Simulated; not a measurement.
**Run report: ZrO2, molecular dynamics (part 1 of 4)**

ZrO2 (P4₂/nmc, 12 atoms in the cell), computed with DFT PBEsol, scalar-relativistic, plane waves, PAW, PAW set soft_1, no spin polarisation.

The structure derives from a Materials Project entry. It belongs to a series of runs on one base structure; here: dynamics from the start.

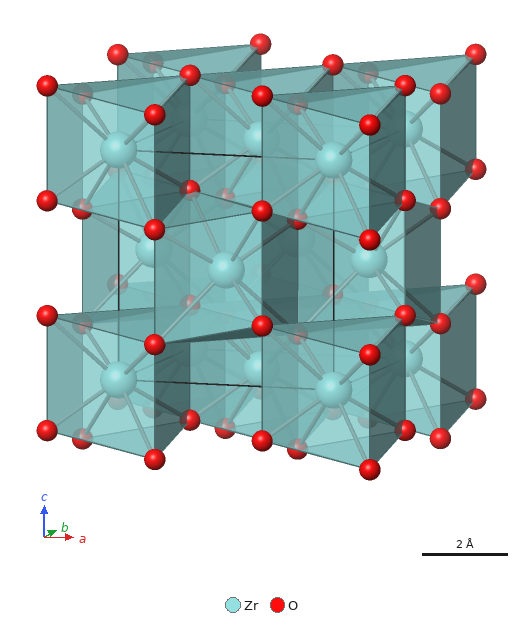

Figure 1. The input geometry (polyhedral view of the cell of the calculation, seen slightly off an axis; polyhedra are completed across the faces of the cell).

## Summary

```tsv
quantity	value
outcome	finished
mean temperature over the second half	2742 K
trajectory	200 steps, 224 fs
ensemble	nvt_langevin
temperature in the input	2800.0 K
time step	1.12 fs
space group of the start (tolerance 0.01 Å)	P4₂/nmc (137)
electrons treated	96
potential energy (free energy of the electrons) (last step)	−21017.8797 eV
Fermi energy (last step)	10.778 eV
largest force (length of the vector) (last step)	4.391 eV/Å
hardware	1 thread of Arm Neoverse V1, 24 GiB of memory available, shared host
wall time	16 min
peak memory	0.46 GiB
```

Warnings of the run: the PAW datasets were made with another functional. The input asks for low accuracy. The k-point mesh may be coarse for a cell of this size, so the results may not be converged. So short a trajectory is not equilibrated. The logged temperature at the start can lie below the typed one, since it is counted over all degrees of freedom.

## Input
```yaml
accuracy: low
crystal:
  lattice:
    - [-3.771859, -3.771859, 0.0]
    - [3.771859, -3.771859, 0.0]
    - [0.0, 0.0, 5.474341]
  atoms:
    - { symbol: Zr, position: [0.5, 0.5, 0.0] }
    - { symbol: Zr, position: [0.0, 0.5, 0.5] }
    - { symbol: O, position: [0.25, 0.25, 0.3017749] }
    - { symbol: O, position: [0.25, 0.25, 0.8017749] }
    - { symbol: O, position: [0.25, 0.75, 0.6982251] }
    - { symbol: O, position: [0.25, 0.75, 0.1982251] }
    - { symbol: Zr, position: [0.0, 0.0, 0.0] }
    - { symbol: Zr, position: [0.5, 0.0, 0.5] }
    - { symbol: O, position: [0.75, 0.75, 0.3017749] }
    - { symbol: O, position: [0.75, 0.75, 0.8017749] }
    - { symbol: O, position: [0.75, 0.25, 0.6982251] }
    - { symbol: O, position: [0.75, 0.25, 0.1982251] }
basis:
  ecutwfc: 420.0
kpoints:
  mp_grid: { grid: [2, 2, 2] }
hamiltonian:
  xc: pbesol
  pseudopotentials: { kind: paw, paw: { folder: soft_1 } }
scf:
  occupations: { method: fermi_dirac, width: 0.24 }
  lower_state_search: "off"
md:
  timestep: 1.12
  n_steps: 200
  ensemble: nvt_langevin
  temperature: 2800.0
  initial_velocities: maxwell_boltzmann
  seed: 583899
  friction: 0.02
```

Command:
```bash
dft run input.yaml --threads 1 --pin off --max-ram 3072MiB --backend cpu --events-out ev --progress --plain --runs-dir out
```

## Output
```
Warning: md: disabling space-group detection — thermal motion breaks the input geometry's symmetry, so no spatial operation reduces the k-mesh or symmetrises the density; time reversal is kept, so that k and −k are solved as one point where they differ and the mesh holds both, and exact exchange and, on two spinor components, a DFT+U term hold to it where the run has them: on two components no moment then forms, and a state that bears one, which a typed moment (crystal.atoms[].spin; refused beside efield: under a hybrid functional) reaches, can lie lower, under hf by electronvolts; crystal.symmetry.detect: false (a key that needs symmetry detection or time reversal refuses this as the deck is read) with time_reversal: false beside it drops time reversal too
Warning: [file] the record states the generating functional pbe (its physics header spells it `PBE`), which answers neither for hamiltonian.xc's functional nor for the pbesol family's — results may be inconsistent (PPs are generated against a specific XC)
Warning: [file] the record states the generating functional pbe (its physics header spells it `PBE`), which answers neither for hamiltonian.xc's functional nor for the pbesol family's — results may be inconsistent (PPs are generated against a specific XC)
band count auto-derived: 65 (N_el = 96.0; filled up to band 48; 60 by the electrons, moments and atoms)
Engine: dft, aarch64-unknown-linux-gnu
Pseudopotentials: kind: paw
Pseudopotential: Zr, paw, valence charge 12, recommended cutoff 420 eV (normal), [file]
Pseudopotential: O, paw, valence charge 6, recommended cutoff 420 eV (normal), [file]
Functional definition: PBEsol
  exchange = pbesol_x
  correlation = pbesol_c
Crystal: 12 atoms, lattice volume = 155.766 Å³
Basis set: ecut = 420 eV, 3027 PW (Γ), exchange–correlation on 72×72×80 points (8 copies of the dense FFT grid, shifted against one another)
Bands: 65, of which v1, the nominal top of the filled ones, is band 48 counted from 1 (47 counted from 0)
Symmetry: 1 space group operations
k-points: 8
Non-local potential: Zr, projectors of the file, l = 0: 3, l = 1: 2, l = 2: 2, l = 3: 1
Non-local potential: O, projectors of the file, l = 0: 2, l = 1: 2, l = 2: 1
PAW form: soft (Blöchl's): semilocal exchange-correlation on the pseudo side does not see the compensation charge
PAW frozen core: Zr, regenerated for the run's functional, and the local potential with it (the file was generated under x = pbe(κ = 0.804, μ = 0.2195149727645171), c = pbe(β = 0.06672455060314922))
PAW frozen core: O, regenerated for the run's functional, and the local potential with it (the file was generated under x = pbe(κ = 0.804, μ = 0.2195149727645171), c = pbe(β = 0.06672455060314922))
PAW one-centre angular grid: Zr, 590 points (default); XC on 64 Gauss nodes
PAW one-centre angular grid: O, 110 points (default); XC on 64 Gauss nodes
Initial density: superposition of atomic densities (chi_scale 0.1, normalization cell, long waves kept (reshape's long-wave potential 0.00 eV rms))
Initial wavefunctions: pseudopotential atomic-orbital guess
Functional: x = pbesol(κ = 0.804, μ = 0.12345679012345678), c = pbesol(β = 0.046)
SCF iter   1: F=—  HF=-21020.597684 eV  |F-HF|=—  |Δ(HF+E_count)|=         —  Δρ=4.68e-2  dr2=2.24e0  ethr=3.10e-3  ⟨swp⟩=4.9  Hψ=1849  notcnv=0
preconditioner: auto → Resta (q_TF=auto, 2.517 Å⁻¹)  ε∞=3.9  [insulator: Δε(μ)=3.349 eV  Ē_g=16.399 eV  σ=0.240 eV  W_gap=1.00  n_scr=32 (ndim 8)  ℏωp=27.9 eV  f_vac=0.000  D(μ)=0.01/eV (n_scr^D=0)  ε∞_Penn≈3.9]
SCF iter   2: F=—  HF=-21020.627382 eV  |F-HF|=—  |Δ(HF+E_count)|=   2.97e-2  Δρ=2.65e-2  dr2=8.57e-1  ethr=2.34e-3  ⟨swp⟩=1.0  Hψ=600  notcnv=0
SCF iter   3: F=—  HF=-21020.638534 eV  |F-HF|=—  |Δ(HF+E_count)|=   1.12e-2  Δρ=3.57e-3  dr2=1.69e-2  ethr=8.92e-4  ⟨swp⟩=2.0  Hψ=904  notcnv=0
SCF iter   4: F=—  HF=-21020.646321 eV  |F-HF|=—  |Δ(HF+E_count)|=   7.79e-3  Δρ=1.04e-3  dr2=2.28e-3  ethr=1.76e-5  ⟨swp⟩=2.1  Hψ=673  notcnv=0
SCF iter   5: F=—  HF=-21020.648301 eV  |F-HF|=—  |Δ(HF+E_count)|=   1.98e-3  Δρ=3.29e-4  dr2=2.02e-4  ethr=2.38e-6  ⟨swp⟩=2.0  Hψ=708  notcnv=0
SCF iter   6: F=—  HF=-21020.648497 eV  |F-HF|=—  |Δ(HF+E_count)|=   1.95e-4  Δρ=4.33e-5  dr2=2.89e-6  ethr=2.11e-7  ⟨swp⟩=2.0  Hψ=688  notcnv=0
SCF iter   7: F=—  HF=-21020.648204 eV  |F-HF|=—  |Δ(HF+E_count)|=   2.93e-4  Δρ=1.55e-5  dr2=2.45e-7  ethr=3.01e-9  ⟨swp⟩=2.0  Hψ=922  notcnv=0
SCF iter   8: F=—  HF=-21020.648204 eV  |F-HF|=—  |Δ(HF+E_count)|=   2.08e-8  Δρ=3.54e-6  dr2=1.25e-8  ethr=2.56e-10  ⟨swp⟩=2.0  Hψ=774  notcnv=0
SCF iter   9: F=-21020.648204 eV  HF=-21020.648204 eV  |F-HF|=1.78e-10  |Δ(HF+E_count)|=   8.31e-9  Δρ=5.01e-7  dr2=2.92e-10  ethr=1.25e-11  ⟨swp⟩=4.0  Hψ=1494  notcnv=0
SCF 1 converged in 9 iterations: F = -21020.648204 eV  dr2 = 2.92e-10
  greatest PAW one-centre occupation: 0.995 electrons in one spin orbital (limit 2), on the Zr atom at site 7 (counted from 0), in its partial waves of l = 0
md step     0: t =     0.00 fs  T =  2566.7 K  F+E_penalty+E_count = -21020.64820361 eV  E_kin = 3.981208 eV  (9 SCF iters)
Initial density: handed on by an earlier stage of this run
Initial wavefunctions: those handed on with the density
iter 1 solved again at ethr=6.75e-6 eV; its pass at ethr=3.10e-3 eV (dr2=6.48e-3 eV) is discarded
SCF iter   1: F=—  HF=-21020.601741 eV  |F-HF|=—  |Δ(HF+E_count)|=         —  Δρ=2.58e-3  dr2=6.90e-3  ethr=6.75e-6  ⟨swp⟩=2.2  Hψ=2648  notcnv=0
preconditioner: auto → Resta (q_TF=auto, 2.517 Å⁻¹)  ε∞=3.9  [insulator: Δε(μ)=3.470 eV  Ē_g=16.368 eV  σ=0.240 eV  W_gap=1.00  n_scr=32 (ndim 8)  ℏωp=27.9 eV  f_vac=0.027  D(μ)=0.01/eV (n_scr^D=0)  ε∞_Penn≈3.9]
SCF iter   2: F=—  HF=-21020.600952 eV  |F-HF|=—  |Δ(HF+E_count)|=   7.89e-4  Δρ=1.45e-3  dr2=2.18e-3  ethr=6.75e-6  ⟨swp⟩=1.0  Hψ=520  notcnv=0
SCF iter   3: F=—  HF=-21020.600728 eV  |F-HF|=—  |Δ(HF+E_count)|=   2.25e-4  Δρ=5.67e-4  dr2=4.43e-4  ethr=2.27e-6  ⟨swp⟩=2.0  Hψ=701  notcnv=0
SCF iter   4: F=—  HF=-21020.600642 eV  |F-HF|=—  |Δ(HF+E_count)|=   8.55e-5  Δρ=1.17e-4  dr2=1.83e-5  ethr=4.61e-7  ⟨swp⟩=2.0  Hψ=769  notcnv=0
SCF iter   5: F=—  HF=-21020.600417 eV  |F-HF|=—  |Δ(HF+E_count)|=   2.25e-4  Δρ=4.16e-5  dr2=1.75e-6  ethr=1.90e-8  ⟨swp⟩=2.1  Hψ=744  notcnv=0
SCF iter   6: F=—  HF=-21020.600422 eV  |F-HF|=—  |Δ(HF+E_count)|=   4.90e-6  Δρ=2.20e-5  dr2=6.57e-7  ethr=1.82e-9  ⟨swp⟩=2.0  Hψ=763  notcnv=0
SCF iter   7: F=—  HF=-21020.600422 eV  |F-HF|=—  |Δ(HF+E_count)|=   6.67e-8  Δρ=6.12e-6  dr2=4.75e-8  ethr=6.84e-10  ⟨swp⟩=2.0  Hψ=763  notcnv=0
SCF iter   8: F=-21020.600422 eV  HF=-21020.600422 eV  |F-HF|=2.14e-9  |Δ(HF+E_count)|=   1.93e-8  Δρ=1.54e-6  dr2=3.46e-9  ethr=1.25e-11  ⟨swp⟩=4.0  Hψ=1520  notcnv=0
SCF 2 converged in 8 iterations: F = -21020.600422 eV  dr2 = 3.46e-9
  greatest PAW one-centre occupation: 0.995 electrons in one spin orbital (limit 2), on the Zr atom at site 6 (counted from 0), in its partial waves of l = 0
md step     1: t =     1.12 fs  T =  2741.2 K  F+E_penalty+E_count = -21020.60042177 eV  E_kin = 4.251907 eV  (8 SCF iters)
[... from here on the SCF iterations and repeated set-up lines of each step are left out, up to the last step ...]
md step     2: t =     2.24 fs  T =  2509.3 K  F+E_penalty+E_count = -21020.51930490 eV  E_kin = 3.892197 eV  (8 SCF iters)
md step     3: t =     3.36 fs  T =  2482.9 K  F+E_penalty+E_count = -21020.40755331 eV  E_kin = 3.851304 eV  (8 SCF iters)
md step     4: t =     4.48 fs  T =  2232.4 K  F+E_penalty+E_count = -21020.27839575 eV  E_kin = 3.462697 eV  (8 SCF iters)
md step     5: t =     5.60 fs  T =  2022.7 K  F+E_penalty+E_count = -21020.13837046 eV  E_kin = 3.137472 eV  (7 SCF iters)
md step     6: t =     6.72 fs  T =  2550.4 K  F+E_penalty+E_count = -21019.96912211 eV  E_kin = 3.955912 eV  (7 SCF iters)
md step     7: t =     7.84 fs  T =  2476.0 K  F+E_penalty+E_count = -21019.77388263 eV  E_kin = 3.840621 eV  (7 SCF iters)
md step     8: t =     8.96 fs  T =  2044.8 K  F+E_penalty+E_count = -21019.58434686 eV  E_kin = 3.171783 eV  (7 SCF iters)
md step     9: t =    10.08 fs  T =  1950.9 K  F+E_penalty+E_count = -21019.41091221 eV  E_kin = 3.026150 eV  (7 SCF iters)
md step    10: t =    11.20 fs  T =  1812.2 K  F+E_penalty+E_count = -21019.23997166 eV  E_kin = 2.810930 eV  (8 SCF iters)
md step    11: t =    12.32 fs  T =  1737.6 K  F+E_penalty+E_count = -21019.05814262 eV  E_kin = 2.695152 eV  (7 SCF iters)
md step    12: t =    13.44 fs  T =  1568.6 K  F+E_penalty+E_count = -21018.87122814 eV  E_kin = 2.433086 eV  (7 SCF iters)
md step    13: t =    14.56 fs  T =  1507.6 K  F+E_penalty+E_count = -21018.70479850 eV  E_kin = 2.338421 eV  (7 SCF iters)
md step    14: t =    15.68 fs  T =  1496.6 K  F+E_penalty+E_count = -21018.57168242 eV  E_kin = 2.321377 eV  (7 SCF iters)
md step    15: t =    16.80 fs  T =  1523.7 K  F+E_penalty+E_count = -21018.45961224 eV  E_kin = 2.363413 eV  (7 SCF iters)
md step    16: t =    17.92 fs  T =  1447.6 K  F+E_penalty+E_count = -21018.37750269 eV  E_kin = 2.245338 eV  (6 SCF iters)
md step    17: t =    19.04 fs  T =  1455.3 K  F+E_penalty+E_count = -21018.30624410 eV  E_kin = 2.257395 eV  (7 SCF iters)
md step    18: t =    20.16 fs  T =  1312.1 K  F+E_penalty+E_count = -21018.23419596 eV  E_kin = 2.035179 eV  (7 SCF iters)
md step    19: t =    21.28 fs  T =  1441.5 K  F+E_penalty+E_count = -21018.17818941 eV  E_kin = 2.235995 eV  (7 SCF iters)
md step    20: t =    22.40 fs  T =  1315.8 K  F+E_penalty+E_count = -21018.10915792 eV  E_kin = 2.040969 eV  (9 SCF iters)
md step    21: t =    23.52 fs  T =  1198.1 K  F+E_penalty+E_count = -21018.03334431 eV  E_kin = 1.858370 eV  (7 SCF iters)
md step    22: t =    24.64 fs  T =  1289.8 K  F+E_penalty+E_count = -21017.98140483 eV  E_kin = 2.000617 eV  (7 SCF iters)
md step    23: t =    25.76 fs  T =  1393.9 K  F+E_penalty+E_count = -21017.95962043 eV  E_kin = 2.162173 eV  (7 SCF iters)
md step    24: t =    26.88 fs  T =  1615.2 K  F+E_penalty+E_count = -21017.97640296 eV  E_kin = 2.505358 eV  (7 SCF iters)
md step    25: t =    28.00 fs  T =  1712.1 K  F+E_penalty+E_count = -21018.02568615 eV  E_kin = 2.655720 eV  (7 SCF iters)
md step    26: t =    29.12 fs  T =  1875.3 K  F+E_penalty+E_count = -21018.09741549 eV  E_kin = 2.908877 eV  (7 SCF iters)
md step    27: t =    30.24 fs  T =  2037.6 K  F+E_penalty+E_count = -21018.19509610 eV  E_kin = 3.160630 eV  (7 SCF iters)
md step    28: t =    31.36 fs  T =  2274.3 K  F+E_penalty+E_count = -21018.30682749 eV  E_kin = 3.527708 eV  (7 SCF iters)
md step    29: t =    32.48 fs  T =  2354.9 K  F+E_penalty+E_count = -21018.39365143 eV  E_kin = 3.652778 eV  (7 SCF iters)
md step    30: t =    33.60 fs  T =  2376.4 K  F+E_penalty+E_count = -21018.43975058 eV  E_kin = 3.686151 eV  (8 SCF iters)
md step    31: t =    34.72 fs  T =  2578.2 K  F+E_penalty+E_count = -21018.47367096 eV  E_kin = 3.999029 eV  (7 SCF iters)
md step    32: t =    35.84 fs  T =  2673.0 K  F+E_penalty+E_count = -21018.49500839 eV  E_kin = 4.146173 eV  (7 SCF iters)
md step    33: t =    36.96 fs  T =  3079.2 K  F+E_penalty+E_count = -21018.50171965 eV  E_kin = 4.776257 eV  (7 SCF iters)
md step    34: t =    38.08 fs  T =  3292.9 K  F+E_penalty+E_count = -21018.50259221 eV  E_kin = 5.107738 eV  (7 SCF iters)
md step    35: t =    39.20 fs  T =  3220.0 K  F+E_penalty+E_count = -21018.46444000 eV  E_kin = 4.994597 eV  (7 SCF iters)
md step    36: t =    40.32 fs  T =  3386.4 K  F+E_penalty+E_count = -21018.37684306 eV  E_kin = 5.252738 eV  (7 SCF iters)
md step    37: t =    41.44 fs  T =  3344.7 K  F+E_penalty+E_count = -21018.25558910 eV  E_kin = 5.187983 eV  (7 SCF iters)
md step    38: t =    42.56 fs  T =  3323.0 K  F+E_penalty+E_count = -21018.10539439 eV  E_kin = 5.154307 eV  (7 SCF iters)
md step    39: t =    43.68 fs  T =  3228.6 K  F+E_penalty+E_count = -21017.93091193 eV  E_kin = 5.007957 eV  (7 SCF iters)
md step    40: t =    44.80 fs  T =  2877.2 K  F+E_penalty+E_count = -21017.73168450 eV  E_kin = 4.462849 eV  (9 SCF iters)
md step    41: t =    45.92 fs  T =  2972.5 K  F+E_penalty+E_count = -21017.53207199 eV  E_kin = 4.610653 eV  (7 SCF iters)
md step    42: t =    47.04 fs  T =  3128.8 K  F+E_penalty+E_count = -21017.37980211 eV  E_kin = 4.853072 eV  (7 SCF iters)
md step    43: t =    48.16 fs  T =  2987.7 K  F+E_penalty+E_count = -21017.27851734 eV  E_kin = 4.634246 eV  (8 SCF iters)
md step    44: t =    49.28 fs  T =  2792.3 K  F+E_penalty+E_count = -21017.22354146 eV  E_kin = 4.331132 eV  (7 SCF iters)
md step    45: t =    50.40 fs  T =  2736.7 K  F+E_penalty+E_count = -21017.19332481 eV  E_kin = 4.244887 eV  (7 SCF iters)
md step    46: t =    51.52 fs  T =  2488.9 K  F+E_penalty+E_count = -21017.19384279 eV  E_kin = 3.860641 eV  (7 SCF iters)
md step    47: t =    52.64 fs  T =  2608.3 K  F+E_penalty+E_count = -21017.23306058 eV  E_kin = 4.045862 eV  (7 SCF iters)
md step    48: t =    53.76 fs  T =  2780.5 K  F+E_penalty+E_count = -21017.25213870 eV  E_kin = 4.312958 eV  (7 SCF iters)
md step    49: t =    54.88 fs  T =  2941.0 K  F+E_penalty+E_count = -21017.24344128 eV  E_kin = 4.561911 eV  (7 SCF iters)
md step    50: t =    56.00 fs  T =  2846.6 K  F+E_penalty+E_count = -21017.22218663 eV  E_kin = 4.415429 eV  (9 SCF iters)
md step    51: t =    57.12 fs  T =  2450.6 K  F+E_penalty+E_count = -21017.17731826 eV  E_kin = 3.801136 eV  (7 SCF iters)
md step    52: t =    58.24 fs  T =  2531.4 K  F+E_penalty+E_count = -21017.14270125 eV  E_kin = 3.926540 eV  (7 SCF iters)
md step    53: t =    59.36 fs  T =  2451.6 K  F+E_penalty+E_count = -21017.14203871 eV  E_kin = 3.802800 eV  (7 SCF iters)
md step    54: t =    60.48 fs  T =  2214.3 K  F+E_penalty+E_count = -21017.16097357 eV  E_kin = 3.434712 eV  (7 SCF iters)
md step    55: t =    61.60 fs  T =  2427.9 K  F+E_penalty+E_count = -21017.20343037 eV  E_kin = 3.765978 eV  (7 SCF iters)
md step    56: t =    62.72 fs  T =  2762.2 K  F+E_penalty+E_count = -21017.27128496 eV  E_kin = 4.284548 eV  (7 SCF iters)
md step    57: t =    63.84 fs  T =  2655.5 K  F+E_penalty+E_count = -21017.34611020 eV  E_kin = 4.119048 eV  (7 SCF iters)
md step    58: t =    64.96 fs  T =  2684.7 K  F+E_penalty+E_count = -21017.43210760 eV  E_kin = 4.164354 eV  (8 SCF iters)
```
